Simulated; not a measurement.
## ZrO2: single-point calculation

ZrO2 (Fm-3m, 3 atoms in the cell), computed with DFT, PBE, plane waves, PAW, no spin polarisation.

The structure derives from an entry of the Crystallography Open Database. Figures and captions count atoms from 1; the log counts them from 0 in places.

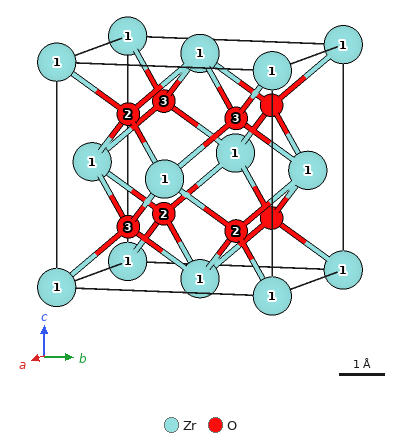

Figure 1. The input geometry (ball-and-stick view of the cell 4 times as large as that of the calculation, set on its symmetry axes, seen slightly off an axis; atoms are numbered from 1 in the order of the input).

### The input
```yaml
crystal:
  lattice:
    - [0.0, 2.5462735876, 2.5462735876]
    - [2.5462735876, 0.0, 2.5462735876]
    - [2.5462735876, 2.5462735876, 0.0]
  atoms:
    - { symbol: Zr, position: [0.0, 0.0, 0.0] }
    - { symbol: O, position: [0.25, 0.25, 0.25] }
    - { symbol: O, position: [0.75, 0.75, 0.75] }
basis:
  ecutwfc: 240.0
kpoints:
  mp_grid: { grid: [8, 8, 8] }
  band_path:
    path:
      - [[0.0, 0.0, 0.0], [0.5, 0.0, 0.5], [0.625, 0.25, 0.625]]
      - [[0.375, 0.375, 0.75], [0.0, 0.0, 0.0], [0.5, 0.5, 0.5], [0.5, 0.25, 0.75], [0.5, 0.0, 0.5]]
    npoints: 14
hamiltonian:
  xc: pbe
scf:
  occupations: { method: fixed }
  n_extra_bands: 7
output:
  forces: true
  stress: true
  eigenvalues: true
  populations: true
  dos: { projected: true, de: 0.02, nscf_kmesh: { grid: [12, 12, 12] } }
  bader: true
  write_density: true
  write_potential: true
  elf: true
  volumetric_format: npy
```

Command:
```bash
dft run input.yaml --threads 1 --pin off --max-ram 2560MiB --backend cpu --events-out ev --progress --plain --runs-dir out
```

### Output
```
Warning: basis.ecutwfc = 240 eV is below the records' recommended 420 eV, and the density's cutoff is lower with it unless basis.ecutrho_ratio is high enough to keep the records' density cutoff: compare with a run at a higher cutoff
scf.n_extra_bands = 7 over 12 filled bands (N_el = 24.0): the run solves 19 bands
Engine: dft, x86_64-unknown-linux-gnu
Pseudopotentials: kind: paw
Pseudopotential: Zr, paw, valence charge 12, recommended cutoff 420 eV (normal), Zr.paw
Pseudopotential: O, paw, valence charge 6, recommended cutoff 420 eV (normal), O.paw
Functional definition: PBE
  parameter kappa = 0.804
  parameter beta = 0.06672455060314922
  exchange = pbe_x(kappa = kappa, mu = beta*pi^2/3)
  correlation = pbe_c(beta = beta)
Crystal: 3 atoms, lattice volume = 33.018 Å³
Basis set: ecut = 240 eV, 283 PW (Γ), exchange–correlation on 40×40×40 points (8 copies of the dense FFT grid, shifted against one another)
Bands: 19, of which v1, the nominal top of the filled ones, is band 12 counted from 1 (11 counted from 0)
Symmetry: 48 space group operations
Space group: Fm-3m (ITA 225), of the structure as read, at distance tolerance 3.2e-5 Å
k-points: 29 of 512
Non-local potential: Zr, projectors of the file, l = 0: 3, l = 1: 2, l = 2: 2, l = 3: 2
Non-local potential: O, projectors of the file, l = 0: 2, l = 1: 2, l = 2: 1
PAW form: soft (Blöchl's): semilocal exchange-correlation on the pseudo side does not see the compensation charge
PAW one-centre angular grid: Zr, 590 points (default); XC on 64 Gauss nodes
PAW one-centre angular grid: O, 110 points (default); XC on 64 Gauss nodes
Initial density: superposition of atomic densities (neutral atoms: chi_scale 0, normalization atom), corrected by the library's trained network
Initial wavefunctions: pseudopotential atomic-orbital guess
Functional: x = pbe(κ = 0.804, μ = 0.2195149727645171), c = pbe(β = 0.06672455060314922)
SCF iter   1: F=—  HF=-5318.835011 eV  |F-HF|=—  |Δ(HF+E_count)|=         —  Δρ=7.25e-2  dr2=6.03e-1  ethr=1.77e-3  ⟨swp⟩=3.9  Hψ=2157  notcnv=0  defer=145
preconditioner: auto → none  [insulator: Δε(μ)=2.709 eV  Ē_g=19.491 eV  n_scr=14 (ndim 8)  ℏωp=30.3 eV  f_vac=0.025  ε∞_Penn≈3.4]
SCF iter   2: F=—  HF=-5318.749137 eV  |F-HF|=—  |Δ(HF+E_count)|=   8.59e-2  Δρ=3.27e-2  dr2=2.92e-1  ethr=1.77e-3  ⟨swp⟩=2.0  Hψ=1068  notcnv=0  defer=145
SCF iter   3: F=—  HF=-5318.694055 eV  |F-HF|=—  |Δ(HF+E_count)|=   5.51e-2  Δρ=1.73e-2  dr2=1.79e-2  ethr=1.21e-3  ⟨swp⟩=2.1  Hψ=722  notcnv=0  defer=145
SCF iter   4: F=—  HF=-5318.699297 eV  |F-HF|=—  |Δ(HF+E_count)|=   5.24e-3  Δρ=3.56e-3  dr2=7.64e-4  ethr=7.47e-5  ⟨swp⟩=2.0  Hψ=754  notcnv=0  defer=145
SCF iter   5: F=—  HF=-5318.700016 eV  |F-HF|=—  |Δ(HF+E_count)|=   7.19e-4  Δρ=3.59e-4  dr2=1.05e-5  ethr=3.18e-6  ⟨swp⟩=2.4  Hψ=767  notcnv=0  defer=140
SCF iter   6: F=—  HF=-5318.699213 eV  |F-HF|=—  |Δ(HF+E_count)|=   8.03e-4  Δρ=3.90e-5  dr2=1.37e-7  ethr=4.37e-8  ⟨swp⟩=2.0  Hψ=870  notcnv=0  defer=36
SCF iter   7: F=-5318.699213 eV  HF=-5318.699213 eV  |F-HF|=3.85e-9  |Δ(HF+E_count)|=   3.70e-8  Δρ=8.82e-6  dr2=7.69e-9  ethr=4.17e-10  ⟨swp⟩=11.4  Hψ=3239  notcnv=0
SCF 1 converged in 7 iterations: F = -5318.699213 eV  dr2 = 7.69e-9
  greatest PAW one-centre occupation: 1.008 electrons in one spin orbital (limit 2), on the Zr atom at site 0 (counted from 0), in its partial waves of l = 0
NSCF: frozen V_eff on 86 k-points
NSCF: frozen V_eff on 72 k-points
SCF converged after 7 iterations
Free energy (F): -5318.699213 eV
Harris-Foulkes:  -5318.699213 eV  (|F-HF|=3.85e-9)
Internal energy: -5318.699213 eV  (E = F + TS)
E sigma→0 (E₀):  -5318.699213 eV
Fermi energy:    12.345436 eV
--- Per-component energies (eV) ---
  E_band       = -63.179173
  E_kinetic    = 704.015767
  E_local      = -1130.860240  (includes V_loc(G=0)·N_el)
  E_nonlocal   = 154.235247
  E_hartree    = 371.170008
  E_xc         = -317.208554
  E_vxc        = -389.652131  (∫ρ·V_xc dr)
  E_paw        = -3262.498573  (= ΣΔE_a)
  E_vpaw       = -143.285189  (= ΣTr[D̂ρ^β])
  E_aug_tail   = 0.026388  (compensation charges beyond the density's cutoff)
  E_ewald      = -1837.579258
  E_smearing   = -0.000000  (= −TS)
  E_closure    = 0.000000  (closes the sum)
  Σ components = -5318.699213   (vs F -5318.699213, Δ=0.00e0)
--- Forces (eV/Å), atoms counted from 1 ---
  atom   1  Zr    -0.00000000     0.00000000    -0.00000000
  atom   2  O      0.00000000     0.00000000     0.00000000
  atom   3  O     -0.00000000    -0.00000000    -0.00000000
  max |Σ_I F_I| component: 3.47e-18 eV/Å
--- Stress (GPa, compression-positive) ---
        0.009476      -0.000000      -0.000000
       -0.000000       0.009476       0.000000
        0.000000      -0.000000       0.009476
  P = ⅓ Tr σ = 0.0095 GPa (0.095 kbar)
--- Band table (eV; the first three rows and the last of 29) ---
  k-point 0: bands = ["-36.0993", "-13.8662", "-13.8662", "-13.8662", "-6.4250", "-3.9344", "6.9908", "6.9908", "6.9908", "11.5780", "11.5780", "11.5780", "15.4734", "15.4734", "18.5488", "21.3873", "21.3873", "21.3873", "26.5518"]
  k-point 1: bands = ["-36.0918", "-13.9787", "-13.8736", "-13.8736", "-6.2072", "-4.0892", "7.1420", "7.1420", "7.3124", "11.3577", "11.3640", "11.3640", "15.7457", "15.7457", "19.0487", "20.8893", "21.1710", "21.1710", "26.2189"]
  k-point 2: bands = ["-36.0779", "-14.2398", "-13.9084", "-13.9084", "-5.7490", "-4.3673", "7.4340", "7.4340", "8.2574", "10.4745", "10.8597", "10.8597", "16.1422", "16.1422", "18.8851", "20.7366", "20.7366", "21.1427", "25.4742"]
  k-point 28: bands = ["-36.0354", "-14.3423", "-14.3423", "-14.0416", "-4.7117", "-4.7117", "7.3767", "7.4502", "9.8274", "9.8274", "10.8464", "12.0218", "16.5566", "16.6928", "18.3103", "18.3103", "19.4966", "24.5024", "28.1259"]
--- Löwdin populations: 3 sites ---
  site symbol       q [e]
     0     Zr     10.4990
     1      O      6.7128
     2      O      6.7128
  spilling = 0.003144 (of n_electrons = 24.000000)
--- Bader charges: 3 sites ---
  site symbol  charge [e]  shift [e] shared [e]
     0     Zr      2.4992     0.0004     2.4992
     1      O     -1.2493     0.0002    -1.2496
     2      O     -1.2493     0.0002    -1.2496
  maxima off the nuclei: 1, with 0.0006 electrons
  on the straight line to a nucleus their density falls by 5.7e-3 of itself; PAW files or a low cutoff
  can make one that falls by little (a run on other files and one at a higher cutoff tell): if they did, read the shared
  charge, to which what the maxima have on the atom's side is counted
  estimated error of the sums over rays = 2.7e-4 e
```

### File bader_charges.tsv
```
# site	symbol	x_ang	y_ang	z_ang	partial_charge_e	electrons	volume_ang3	relative_density_drop	shared_charge_e	partial_wave_shift_e
# quadrature_error_electrons = 2.7e-4
0	Zr	0.0000	0.0000	0.0000	2.49920	37.50080	10.28	-	2.49920	0.00038
1	O	1.2731	1.2731	1.2731	-1.24928	9.24928	11.36	-	-1.24959	0.00019
2	O	3.8194	3.8194	3.8194	-1.24928	9.24928	11.36	-	-1.24960	0.00019
-	-	0.0000	2.5463	0.0000	-0.00063	0.00063	0.02	5.70e-3	-	-
```

### Summary

```tsv
quantity	value
outcome	converged
space group (tolerance 0.01 Å)	Fm-3m (225)
electrons treated	24
free energy	−5318.6992 eV
Fermi energy	12.345 eV
gap on the k-point mesh	3.13 eV
gap on the band path	3.13 eV
pressure	0.01 GPa
largest force (length of the vector)	under 0.001 eV/Å
hardware	1 thread of Intel Xeon @ 2.90GHz (Ice Lake), 192 GiB of memory available, shared host
wall time	23 s
peak memory	0.36 GiB
```

### Remarks

These settings are looser than, or depart from, a standard set-up, so the numbers are not reference values for this system. Warnings of the run: the cutoff is below the recommended one.
